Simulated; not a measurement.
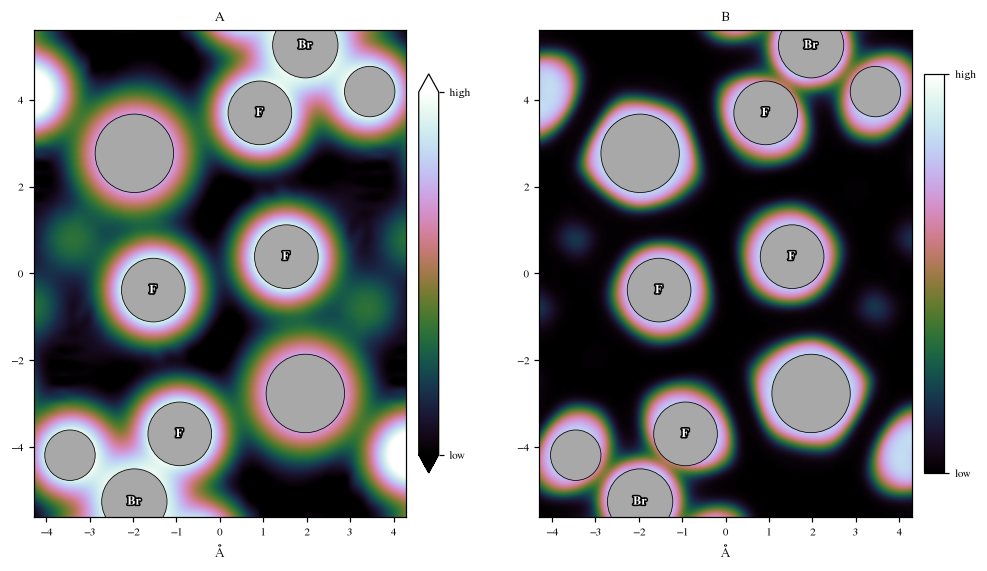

CsBrF6: 2 fields on the (011) plane of the conventional cell, with unlabelled colour scales. Grey discs cover the atomic cores.

Space group R-3; started from the measured structure prototype, which need not be the ambient phase; not relaxed (largest force 1.0 eV/Å); computed pressure about −3 GPa in this cell.

Theory: DFT, dielectric-dependent PBE0 (fraction 1/eps_inf of PBE), plane waves, PAW.

### Which field does each panel show? The fields are: electron localisation function and valence pseudo-density.

Panel A: valence pseudo-density. Panel B: electron localisation function. From the grid: Br–F (1.88 Å): ρ is about 0.98 e/Å³ halfway; the ELF is about 0.55 at the midpoint.

Time and hardware: the run behind this took 3.5 min of wall time on 4 threads of Intel Xeon Platinum 8259CL (Skylake/Cascade Lake). Shared host; development build.
